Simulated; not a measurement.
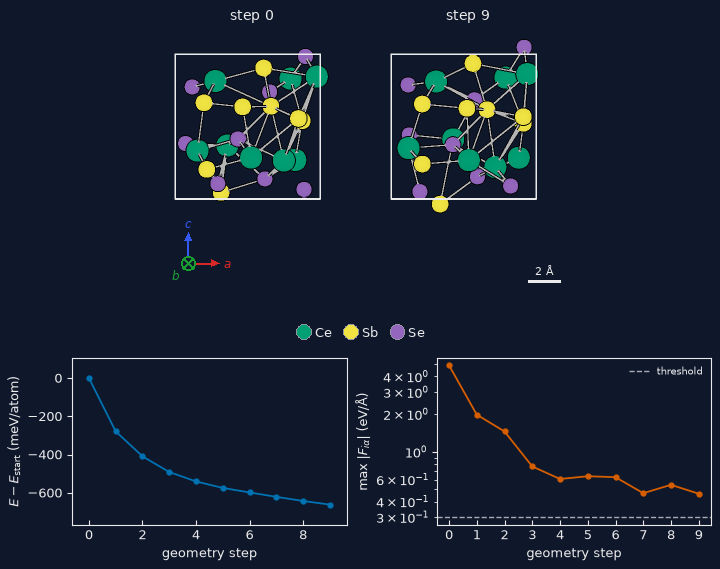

First and last geometry of a relaxation of an amorphous cell of composition CeSbSe (coarse preliminary run), with the history of the run. Style: ball-and-stick. Shown: the cell of the calculation, along the b axis.

Theory: DFT PBE, scalar-relativistic, plane waves, PAW. Settings: plane-wave cutoff 420 eV; k-point mesh 1 × 1 × 1; occupations gaussian; smearing width 0.1 eV; collinear spin; atoms relaxed in a fixed cell; force threshold 0.3 eV/Å; at most 10 steps.

Q: Did the run converge, and what did it change?

A: The relaxation stopped without meeting its thresholds, so the last structure isn't shown to be converged. It used up its limit of 10 steps. Over 9 geometry steps the energy falls by 662 meV per atom. The largest force component goes from 4.9 to 0.46 eV/Å. A Se atom moves most: 1.17 Å along [−3 −2 −2]. Largest moves by element: Se 1.17 Å, Ce 1.02 Å, Sb 0.79 Å. The lattice vectors keep their values. Among the contacts that change: Ce–Se 3.135 → 5.067 Å, Ce–Ce 3.014 → 4.718 Å, Ce–Se 4.295 → 2.831 Å, Se–Se 3.169 → 4.544 Å. New near contacts form: Ce–Se (3.69 → 2.92 Å), Ce–Se (3.94 → 3.07 Å), Ce–Se (4.11 → 3.34 Å), Ce–Se (4.30 → 2.83 Å). Near contacts open: Ce–Se (3.13 → 5.07 Å). Among the angles between lasting bonds that change: Se–Ce–Se 86.7° → 132.4°, Se–Ce–Se 135.6° → 96.3°, Sb–Ce–Se 167.5° → 128.6°. The program noted that the starting moments weren't kept.

```csv
step,"E − E(0), meV/atom","largest force component, eV/Å"
0,0.00,4.9112
1,-278.93,1.9817
2,-409.49,1.4543
3,-491.52,0.7639
4,-540.73,0.6066
5,-574.69,0.6381
6,-598.46,0.6270
7,-621.36,0.4670
8,-642.99,0.5448
9,-661.81,0.4623
```

Limits of the set-up: 4f states are treated without a Hubbard U.

The PBE relaxation behind this (24 atoms in its input) lasted 4.1 min of wall time on 8 threads of Arm Neoverse V1, with a peak memory of 1.7 GiB. Launch command: `dft run input.yaml --threads 8 --pin off --max-ram 14336MiB --backend cpu --events-out ev --progress --plain --runs-dir out`. The host was shared, and the program was a development build.
